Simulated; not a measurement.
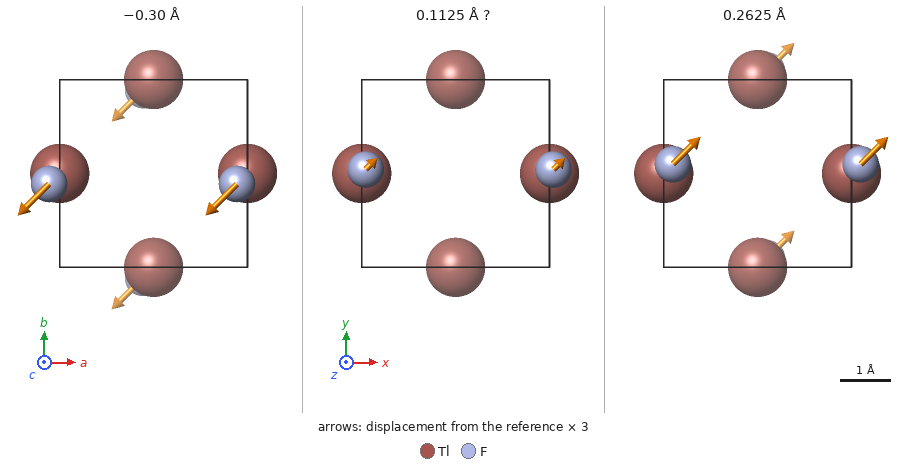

Energy scan for crystalline TlF (P4/nmm), in which the whole F sublattice is shifted rigidly, along Cartesian [1 1 0], all else fixed. Style: ball-and-stick. Shown: the cell of the calculation, along the c axis. Orange arrows: displacements from the reference.

All numbers below come from DFT LDA, scalar-relativistic, plane waves, PAW. Settings: plane-wave cutoff 420 eV; k-point mesh 6 × 6 × 4; occupations gaussian; smearing width 0.05 eV; no spin polarisation. Energies (free energies at the smearing named) are counted from the cell as listed in its source, which wasn't relaxed.

```csv
displacement (Å),E − E(ref) (meV/cell)
−0.3000,7.1
−0.1500,−1.5
0.0000,0.0
0.0375,−0.2
0.0750,−0.6
0.1125,?
0.1875,−1.4
0.2250,−0.4
0.2625,2.2
```

### Fill in the missing row.

A straight line between the two neighbours gives −0.9 meV/cell. A cubic through the four nearest rows (0.0375, 0.0750, 0.1875, 0.2250) gives, with Lagrange weights, (−0.3000)(−0.2) + (1.0000)(−0.6) + (0.5000)(−1.4) + (−0.2000)(−0.4) = −1.2 meV/cell. The calculation gives −1.1 meV/cell, so the cubic is 0.1 meV/cell too low and the straight line 0.2 meV/cell too high.

The whole profile:

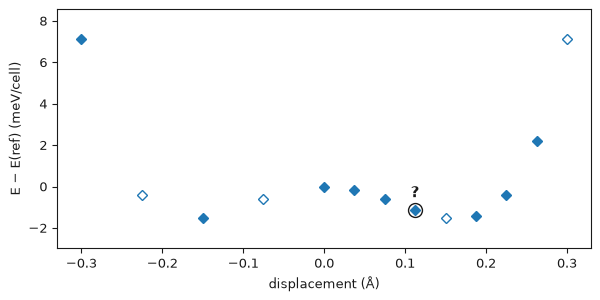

Timing: 9 of the runs behind this (LDA single point; inputs of 4 atoms) took 3.7 to 4.1 s of wall time each (median 4 s), on one thread of Arm Neoverse V2 (where recorded). Some hosts were shared with other jobs. The program was a development build.
